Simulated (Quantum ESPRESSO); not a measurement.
**Single-point calculation of CSO**

CSO (Cm, 3 atoms in the cell), computed with Kohn-Sham DFT of a periodic cell, LDA, GBRV 1.5 LDA, no spin polarisation (Quantum ESPRESSO 7.5).

The structure derives from a Materials Project entry.

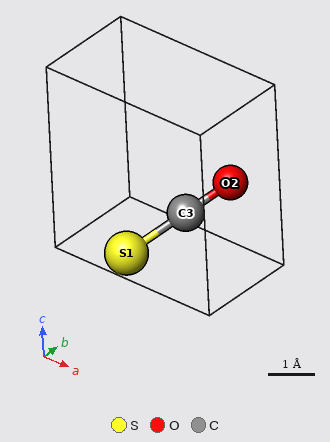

Fig. 1: The structure (ball-and-stick view of the cell of the calculation, seen slightly off an axis; atoms are numbered from 1 in the order of the input). An atom can appear more than once, as a periodic image.

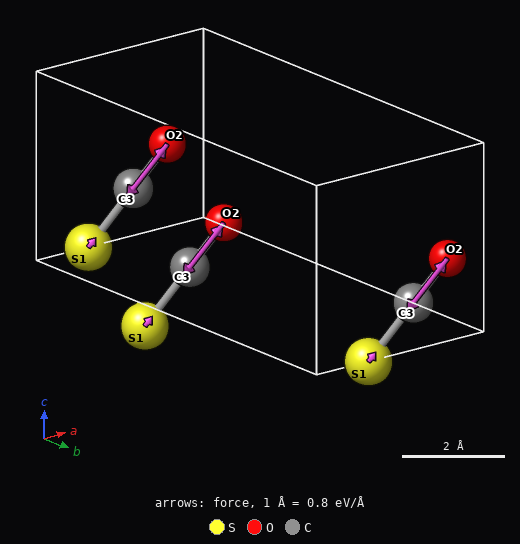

Fig. 2: Forces on the atoms as pink arrows (ball-and-stick view of the cell 2 times as large as that of the calculation, set on its symmetry axes, seen at an oblique angle; atoms are numbered from 1 in the order of the input). The largest act on O2 (1.15 eV/Å); C3 (0.93 eV/Å). The geometry is not a stationary point of this energy.

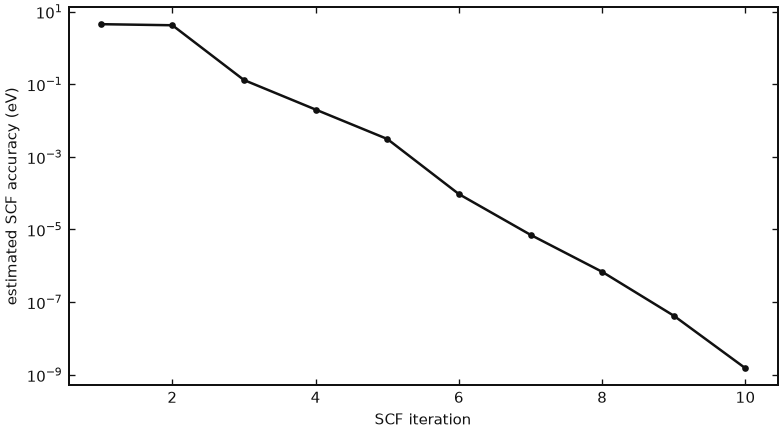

Fig. 3: Convergence of the self-consistent field: estimated SCF accuracy against the iteration. The field takes 10 iterations in all.

The input that produced these results follows, with the program's output.

### Input
```
&CONTROL
  calculation = 'scf'
  prefix = 'pwscf'
  outdir = './tmp'
  pseudo_dir = './pseudo'
  tprnfor = .true.
  tstress = .true.
  disk_io = 'nowf'
/
&SYSTEM
  ibrav = 0
  nat = 3
  ntyp = 3
  ecutwfc = 45
  ecutrho = 360
  nbnd = 14
  occupations = 'smearing'
  smearing = 'fd'
  degauss = 0.00367493
/
&ELECTRONS
  conv_thr = 6d-10
  electron_maxstep = 120
  mixing_beta = 0.5
/
ATOMIC_SPECIES
S     32.0600 s_lda_v1.4.uspp.F.UPF
O     15.9990 o_lda_v1.2.uspp.F.UPF
C     12.0110 c_lda_v1.2.uspp.F.UPF
CELL_PARAMETERS angstrom
   2.6007160000   -3.6278610000    0.0000000000
   2.6007160000    3.6278610000    0.0000000000
  -0.9309900000    0.0000000000    4.1416230000
ATOMIC_POSITIONS crystal
S      0.3116820000    0.3116820000    0.9985050000
O      0.7837420000    0.7837420000    0.4364290000
C      0.5803870000    0.5803870000    0.2483450000
K_POINTS automatic
7 7 7 0 0 0
```

Run as:
```bash
OMP_NUM_THREADS=1 mpirun -n 2 pw.x -nk 2 -in pw.in > pw.out
```

### The program's output
```
This program is part of the open-source Quantum ESPRESSO suite
     for quantum simulation of materials; please cite
         "P. Giannozzi et al., J. Phys.:Condens. Matter 21 395502 (2009);
         "P. Giannozzi et al., J. Phys.:Condens. Matter 29 465901 (2017);
         "P. Giannozzi et al., J. Chem. Phys. 152 154105 (2020);
          URL
     in publications or presentations arising from this work. More details at

     Message from routine setup:
     using ibrav=0 with symmetry is DISCOURAGED, use correct ibrav instead

     K-points division:     npool     =       2
     Subspace diagonalization in iterative solution of the eigenvalue problem:
     a serial algorithm will be used

     G-vector sticks info
     --------------------
     sticks:   dense  smooth     PW     G-vecs:    dense   smooth      PW
     Sum        1929     957    291                60833    21435    3637

     Using Slab Decomposition

     bravais-lattice index     =            0
     lattice parameter (alat)  =       8.4353  a.u.
     unit-cell volume          =     527.4007 (a.u.)^3
     number of atoms/cell      =            3
     number of atomic types    =            3
     number of electrons       =        16.00
     number of Kohn-Sham states=           14
     kinetic-energy cutoff     =      45.0000  Ry
     charge density cutoff     =     360.0000  Ry
     scf convergence threshold =      6.0E-10
     mixing beta               =       0.5000
     number of iterations used =            8  plain     mixing
     Exchange-correlation= SLA  PZ   NOGX NOGC
                           (   1   1   0   0   0   0   0)

     celldm(1)=   8.435272  celldm(2)=   0.000000  celldm(3)=   0.000000
     celldm(4)=   0.000000  celldm(5)=   0.000000  celldm(6)=   0.000000

     crystal axes: (cart. coord. in units of alat)
               a(1) = (   0.582630  -0.812738   0.000000 )
               a(2) = (   0.582630   0.812738   0.000000 )
               a(3) = (  -0.208567   0.000000   0.927834 )

     reciprocal axes: (cart. coord. in units 2 pi/alat)
               b(1) = (  0.858178 -0.615205  0.192909 )
               b(2) = (  0.858178  0.615205  0.192909 )
               b(3) = ( -0.000000  0.000000  1.077779 )

     PseudoPot. # 1 for S  read from file:
     s_lda_v1.4.uspp.F.UPF
     Pseudo is Ultrasoft + core correction, Zval =  6.0
     Generated by new atomic code, or converted to UPF format
     Using radial grid of  907 points,  6 beta functions with:
                l(1) =   0
                l(2) =   0
                l(3) =   1
                l(4) =   1
                l(5) =   2
                l(6) =   2
     Q(r) pseudized with  8 coefficients,  rinner =    1.300   1.300   1.300
                                                       1.300   1.300

     PseudoPot. # 2 for O  read from file:
     o_lda_v1.2.uspp.F.UPF
     Pseudo is Ultrasoft + core correction, Zval =  6.0
     Generated by new atomic code, or converted to UPF format
     Using radial grid of  737 points,  5 beta functions with:
                l(1) =   0
                l(2) =   0
                l(3) =   1
                l(4) =   1
                l(5) =   2
     Q(r) pseudized with  8 coefficients,  rinner =    0.900   0.900   0.900
                                                       0.900   0.900

     PseudoPot. # 3 for C  read from file:
     c_lda_v1.2.uspp.F.UPF
     Pseudo is Ultrasoft + core correction, Zval =  4.0
     Generated by new atomic code, or converted to UPF format
     Using radial grid of  721 points,  4 beta functions with:
                l(1) =   0
                l(2) =   0
                l(3) =   1
                l(4) =   1
     Q(r) pseudized with  8 coefficients,  rinner =    1.100   1.100   1.100

     atomic species   valence    mass     pseudopotential
     S                 6.00    32.06000     S ( 1.00)
     O                 6.00    15.99900     O ( 1.00)
     C                 4.00    12.01100     C ( 1.00)

      2 Sym. Ops. (no inversion) found

   Cartesian axes

     site n.     atom                  positions (alat units)
         1        S      tau(   1) = (   0.1549356  -0.0000000   0.9264470  )
         2        O      tau(   2) = (   0.8222384  -0.0000000   0.4049337  )
         3        C      tau(   3) = (   0.6245050  -0.0000000   0.2304230  )

     number of k points=   100  Fermi-Dirac smearing, width (Ry)=  0.0037

     Number of k-points >= 100: set verbosity='high' to print them.

     Dense  grid:    60833 G-vectors     FFT dimensions: (  54,  54,  50)

     Smooth grid:    21435 G-vectors     FFT dimensions: (  40,  40,  36)

     Initial potential from superposition of free atoms

     starting charge      15.9999, renormalised to      16.0000
     Starting wfcs are   12 randomized atomic wfcs +    2 random wfcs

     Self-consistent Calculation

     iteration #  1     ecut=    45.00 Ry     beta= 0.50
     Davidson diagonalization with overlap
     ethr =  1.00E-02,  avg # of iterations =  7.3

     total energy              =     -67.71286632 Ry
     estimated scf accuracy    <       0.32989928 Ry

     iteration #  2     ecut=    45.00 Ry     beta= 0.50
     Davidson diagonalization with overlap
     ethr =  2.06E-03,  avg # of iterations =  2.0

     total energy              =     -67.77019942 Ry
     estimated scf accuracy    <       0.30986927 Ry

     iteration #  3     ecut=    45.00 Ry     beta= 0.50
     Davidson diagonalization with overlap
     ethr =  1.94E-03,  avg # of iterations =  1.0

     total energy              =     -67.82403705 Ry
     estimated scf accuracy    <       0.00986805 Ry

     iteration #  4     ecut=    45.00 Ry     beta= 0.50
     Davidson diagonalization with overlap
     ethr =  6.17E-05,  avg # of iterations =  4.6

     total energy              =     -67.82542527 Ry
     estimated scf accuracy    <       0.00150297 Ry

     iteration #  5     ecut=    45.00 Ry     beta= 0.50
     Davidson diagonalization with overlap
     ethr =  9.39E-06,  avg # of iterations =  4.0

     total energy              =     -67.82570322 Ry
     estimated scf accuracy    <       0.00022506 Ry

     iteration #  6     ecut=    45.00 Ry     beta= 0.50
     Davidson diagonalization with overlap
     ethr =  1.41E-06,  avg # of iterations =  3.3

     total energy              =     -67.82574326 Ry
     estimated scf accuracy    <       0.00000690 Ry

     iteration #  7     ecut=    45.00 Ry     beta= 0.50
     Davidson diagonalization with overlap
     ethr =  4.32E-08,  avg # of iterations =  4.9

     total energy              =     -67.82574914 Ry
     estimated scf accuracy    <       0.00000052 Ry

     iteration #  8     ecut=    45.00 Ry     beta= 0.50
     Davidson diagonalization with overlap
     ethr =  3.24E-09,  avg # of iterations =  2.4

     total energy              =     -67.82574921 Ry
     estimated scf accuracy    <       0.00000005 Ry

     iteration #  9     ecut=    45.00 Ry     beta= 0.50
     Davidson diagonalization with overlap
     ethr =  2.82E-10,  avg # of iterations =  3.3

     total energy              =     -67.82574923 Ry
     estimated scf accuracy    <          3.1E-09 Ry

     iteration # 10     ecut=    45.00 Ry     beta= 0.50
     Davidson diagonalization with overlap
     ethr =  1.97E-11,  avg # of iterations =  3.0

     End of self-consistent calculation

     Number of k-points >= 100: set verbosity='high' to print the bands.

     the Fermi energy is    -0.4408 ev

!    total energy              =     -67.82574923 Ry
     estimated scf accuracy    <          1.1E-10 Ry
     smearing contrib. (-TS)   =      -0.00000000 Ry
     internal energy E=F+TS    =     -67.82574923 Ry

     The total energy is F=E-TS. E is the sum of the following terms:
     one-electron contribution =     -44.56045489 Ry
     hartree contribution      =      26.79281596 Ry
     xc contribution           =     -18.82983898 Ry
     ewald contribution        =     -31.22827131 Ry

     convergence has been achieved in  10 iterations

     Forces acting on atoms (cartesian axes, Ry/au):

     atom    1 type  1   force =     0.00641377   -0.00000000    0.00567694
     atom    2 type  2   force =    -0.03365995   -0.00000000   -0.02936847
     atom    3 type  3   force =     0.02724618    0.00000000    0.02369153

     Total force =     0.058073     Total SCF correction =     0.000016

     Computing stress (Cartesian axis) and pressure

          total   stress  (Ry/bohr**3)                   (kbar)     P=      -21.06
  -0.00019521   0.00000000  -0.00012581          -28.72        0.00      -18.51
   0.00000000  -0.00005946   0.00000000            0.00       -8.75        0.00
  -0.00012581  -0.00000000  -0.00017489          -18.51       -0.00      -25.73

=------------------------------------------------------------------------------=
   JOB DONE.
=------------------------------------------------------------------------------=
```

### Results in brief

```tsv
quantity	value
outcome	converged
space group (tolerance 0.01 Å)	Cm (8)
electrons treated	16
free energy	−922.8163 eV
Fermi energy	−0.441 eV
gap on the k-point mesh	4.79 eV
pressure	−2.11 GPa
largest force (length of the vector)	1.149 eV/Å
hardware	2 threads of Arm Neoverse V1, 24 GiB of memory available, shared host
wall time	38 s (CPU time 75 s)
peak memory	0.42 GiB
```
